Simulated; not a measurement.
The cell of LiCoO2 (R-3m). Source of the atomic positions: coordinates from a relaxation in a fixed cell with the program, DFT PBE+U, scalar-relativistic, plane waves, PAW.

```yaml
crystal:
  lattice:
    - [2.81500, 0.00000, 0.00000]
    - [-1.40750, 2.43786, 0.00000]
    - [0.00000, 0.00000, 14.05160]
  atoms:
    - { symbol: Li, position: [0.00000, 0.00000, 0.00000] }
    - { symbol: Co, position: [0.66667, 0.33333, 0.83333] }
    - { symbol: O, position: [0.33333, 0.66667, 0.90701] }
    - { symbol: O, position: [0.00000, 0.00000, 0.75966] }
    - { symbol: Li, position: [0.66667, 0.33333, 0.33333] }
    - { symbol: Co, position: [0.33333, 0.66667, 0.16667] }
    - { symbol: O, position: [0.00000, 0.00000, 0.24034] }
    - { symbol: O, position: [0.66667, 0.33333, 0.09299] }
    - { symbol: Li, position: [0.33333, 0.66667, 0.66667] }
    - { symbol: Co, position: [0.00000, 0.00000, 0.50000] }
    - { symbol: O, position: [0.66667, 0.33333, 0.57368] }
    - { symbol: O, position: [0.33333, 0.66667, 0.42632] }
```

At each point the valence sum V of a Li+ ion is computed from the anions within 5 Å (s = exp((R0 − d)/b), R0 fitted to published crystal structures with b = 0.37 Å; R0: Li+–O 1.449 Å). Points too close to the other cations are excluded (2.0 Å from Co). The other Li+ ions are ignored. This is an empirical screen for pathways, not an energy calculation.

Q: Along which directions could Li+ move by this screen (counting the regions that come within 0.6 Å of a Li site)?

A: From a mismatch of about 0.60 v.u. the regions form a two-dimensional network in layers parallel to (001). No third dimension opens below 0.7 v.u. These are grid estimates, good to about 0.1 v.u.

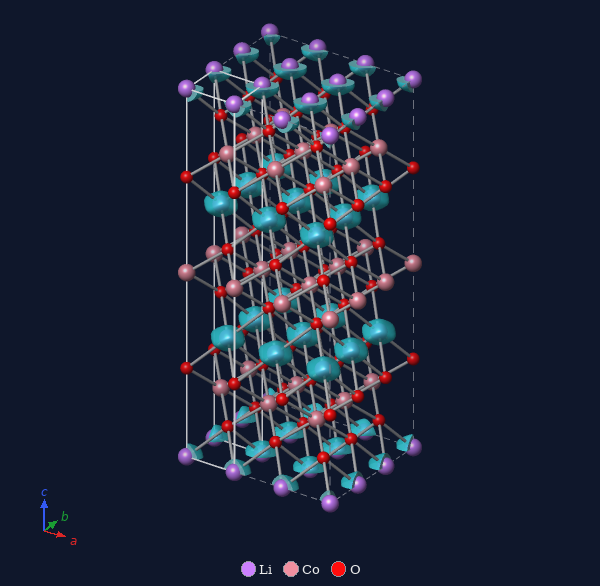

Bond-valence mismatch map for Li+ in LiCoO2 (R-3m, No. 166): the teal surface encloses the points where |V − 1| < 0.4 v.u. (3×3×1 cells, view slightly off an axis). Pale faces close the region where the drawn box cuts it.

Q: What is the valence sum at the Li sites themselves?

A: 1.12 v.u., against the formal 1.

The PBE+U relaxation behind this (4 atoms in its input) took 32 s on one thread of Intel Xeon Platinum 8375C (Ice Lake), with a peak memory of 0.52 GiB. The command was `dft run input.yaml --threads 1 --pin off --max-ram 2560MiB --backend cpu --events-out ev --progress --plain --runs-dir out`. The host was shared, so the time is rough. The program was a development build.
